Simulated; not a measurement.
# Al2ZnS4: what the fields show

The calculation's input:

```
crystal:
  lattice:
    - [1.8601399765, 1.0739523161, 11.1665442881]
    - [-1.8601399765, 1.0739523161, 11.1665442881]
    - [0.0, -2.1479046323, 11.1665442881]
  atoms:
    - { symbol: Al, position: [0.0006658976, 0.0006658976, 0.0006658976] }
    - { symbol: Al, position: [0.2302331321, 0.2302331321, 0.2302331321] }
    - { symbol: Zn, position: [0.7715950993, 0.7715950993, 0.7715950993] }
    - { symbol: S, position: [0.1250778089, 0.1250778089, 0.1250778089] }
    - { symbol: S, position: [0.8719505341, 0.8719505341, 0.8719505341] }
    - { symbol: S, position: [0.7001316514, 0.7001316514, 0.7001316514] }
    - { symbol: S, position: [0.2945565834, 0.2945565834, 0.2945565834] }
basis:
  ecutwfc: 520.0
kpoints:
  mp_grid: { grid: [12, 12, 12] }
hamiltonian:
  xc: pbe
  dispersion: d3bj
scf:
  occupations: { method: gaussian, width: 0.03 }
output:
  forces: true
  stress: true
  eigenvalues: true
  write_density: true
  write_potential: true
  elf: true
  volumetric_format: npy
```

Launched as:

```sh
dft run input.yaml --threads 4 --pin off --max-ram 8192MiB --backend cpu --events-out ev --progress --plain --runs-dir out
```

Below, planes, directions and counts refer to the conventional cell (a = 3.72 Å, b = 3.72 Å, c = 33.50 Å, α = 90.00°, β = 90.00°, γ = 120.00°).

Space group R3m; a structure from a database of computed crystals, not necessarily the ambient phase; changed on purpose from its base cell (shift of S4 along [0 0 1], its symmetry partners moved alike: +0.062 A in the relaxed cell; c/a of the conventional cell at fixed volume 9.0046); not relaxed (largest force 1.4 eV/Å).

Computed with an electronic-structure code, DFT PBE+D3(BJ), scalar-relativistic, plane waves, PAW.

Core electrons are frozen (PAW), and the valence fields are smoothed inside the atomic spheres.

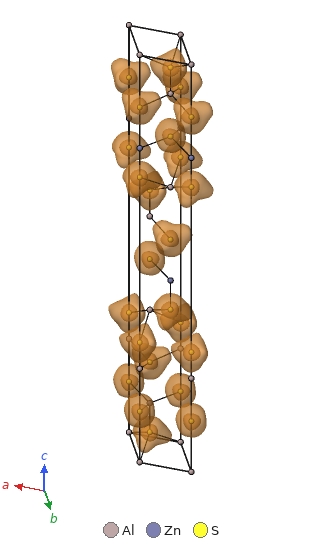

Figure 1. Isosurface of the ELF at 0.75 (orange), seen at an oblique angle. Only the valence region is drawn (cores and ρ < 0.01 e/Å³ removed). Sticks mark near contacts.

What do the ELF domains correspond to?

The surface consists of nine regions on S in which the atom's valence shell and bonds are merged and three regions wrapped around S (the valence shell of each), counted in one cell of 21 atoms. Any copies at cell faces, edges or corners count once.


Al–S (2.15 Å): the ELF peaks at about 0.95 between the atoms: a polar covalent bond. Zn–S (2.25 Å): the ELF peaks at about 0.90 in the valence shell of S, 0.8 Å from its nucleus, and is about 0.60 at the midpoint.

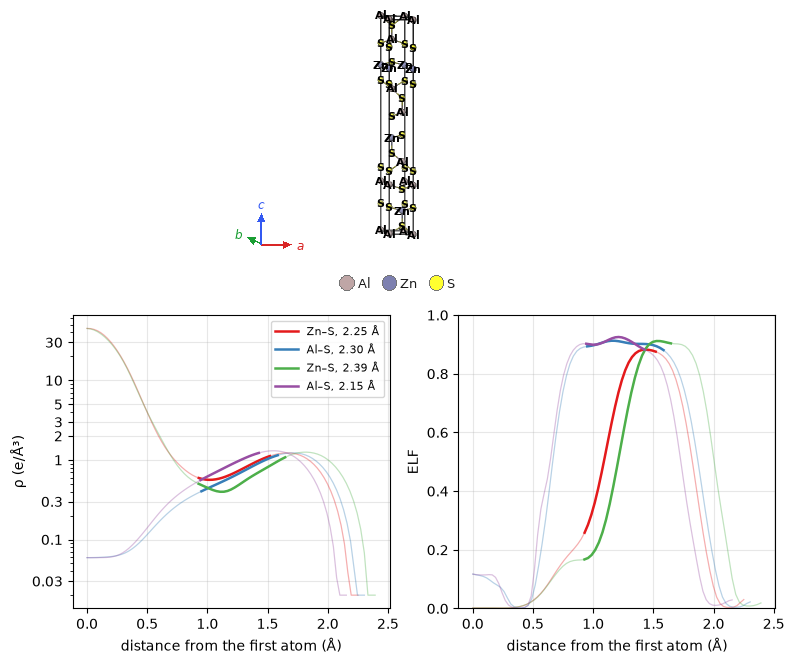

Figure 2. Valence charge density (pseudo) and ELF along straight lines between neighbouring atoms. Thin, pale parts lie inside the atomic spheres. The structure is drawn too.

What can be read from the curves?

Zn–S (2.25 Å): ρ at the midpoint is about 0.6 e/Å³; the ELF peaks at about 0.90 in the valence shell of S, 0.8 Å from its nucleus, and is about 0.60 at the midpoint.
Al–S (2.30 Å): ρ at the midpoint is about 0.56 e/Å³; the ELF peaks at about 0.90 between the atoms; a shared but strongly polarised pair.
Zn–S (2.39 Å): ρ is about 0.43 e/Å³ halfway; the ELF peaks at about 0.90 in the valence shell of S, 0.9 Å from its nucleus, and is about 0.50 at the midpoint.
Al–S (2.15 Å): the density is about 0.71 e/Å³ at the midpoint; the ELF peaks at about 0.95 between the atoms (a polar covalent bond).

Metal or insulator at this level of theory?

It is gapped, with a Kohn–Sham gap of 0.27 eV on the k-point mesh (the band edges may lie off the mesh, which would make the gap smaller).

The PBE+D3(BJ) single point behind this (7 atoms in its input) took 16 s of wall time on 4 threads of Intel Xeon Platinum 8488C (Sapphire Rapids), with a peak memory of 1.1 GiB. The host was shared with other jobs. The program was a development build.
